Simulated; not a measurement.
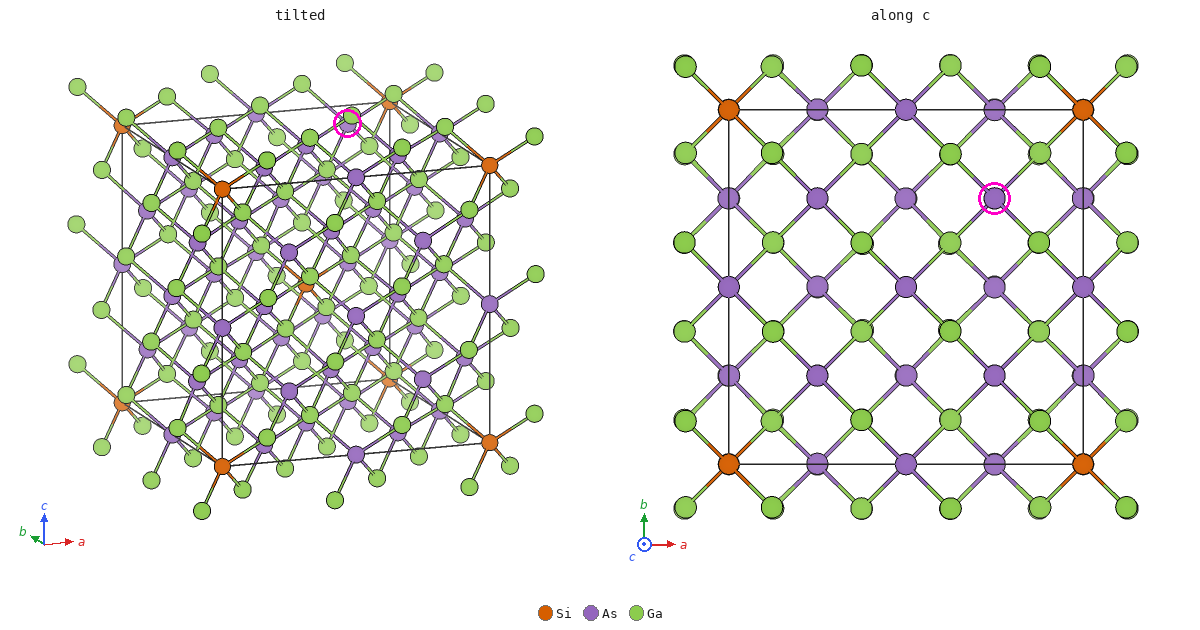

A ball-and-stick rendering, viewed slightly off an axis and along the c axis. The lines enclose the drawn cell (a repeat of the simulation cell); boundary atoms appear with their images. Bonded neighbours in the next cells are drawn too.

Lattice: a = 11.21 Å, b = 11.21 Å, c = 11.21 Å, α = 90.00°, β = 90.00°, γ = 90.00°.

The composition is Ga₁₆SiAs₁₅.

Give the coordination environment of Si.

Four Ga in a tetrahedral arrangement at about 2.4 Å.

What element is marked by the ring, and how is it coordinated?

It is an arsenic atom, bonded to four Ga in a tetrahedral arrangement at about 2.4 Å.

How do the bonded atoms link up through the crystal?

The bonds build a three-dimensional framework.

The model was built from a structure listed in the Materials Project, repeated into a supercell with a point defect put in. The atoms were relaxed in a fixed cell with DFT LDA, scalar-relativistic, plane waves, PAW.

The LDA relaxation behind this (32 atoms in its input) took 23 min on 4 threads of Intel Xeon at 2.1 GHz (Emerald Rapids), with a peak memory of 5.7 GiB. The host was shared, and the program was a development build.
